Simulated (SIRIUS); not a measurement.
Consider HfPd.

```cif
data_structure
_symmetry_space_group_name_H-M 'P 1'
_symmetry_Int_Tables_number 1
_cell_length_a 3.3056
_cell_length_b 3.3056
_cell_length_c 3.3056
_cell_angle_alpha 90.000
_cell_angle_beta 90.000
_cell_angle_gamma 90.000
_cell_volume 36.12
loop_
_atom_site_label
_atom_site_type_symbol
_atom_site_fract_x
_atom_site_fract_y
_atom_site_fract_z
_atom_site_occupancy
Hf1 Hf 0.00000 0.00000 0.00000 1
Pd1 Pd 0.50000 0.50000 0.50000 1
```

Space group Pm-3m; a structure from a database of computed crystals, not necessarily the ambient phase.

Method: SIRIUS Kohn-Sham DFT of a periodic cell, PBE, spin-orbit coupling, all-electron FP-LAPW in SIRIUS 7.12.0.

### Predict the electron density between the atoms.

Hf–Pd (2.86 Å): ρ is about 0.27 e/Å³ halfway.

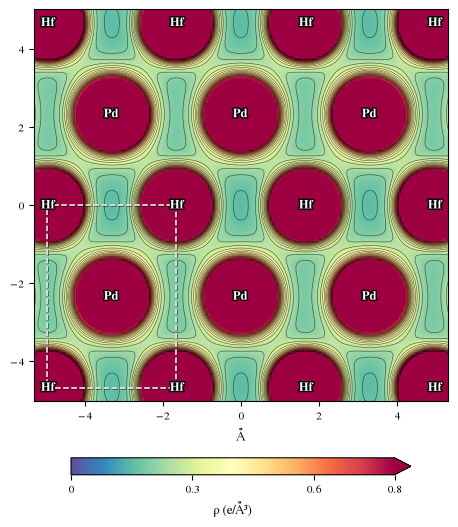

Computed electron density on the (110) plane of the conventional cell. 

The PBE band structure with spin-orbit coupling behind this (2 atoms in its input) took 3.1 min of wall time on one thread of Arm Neoverse V1. The host was shared with other jobs, which can slow a run.
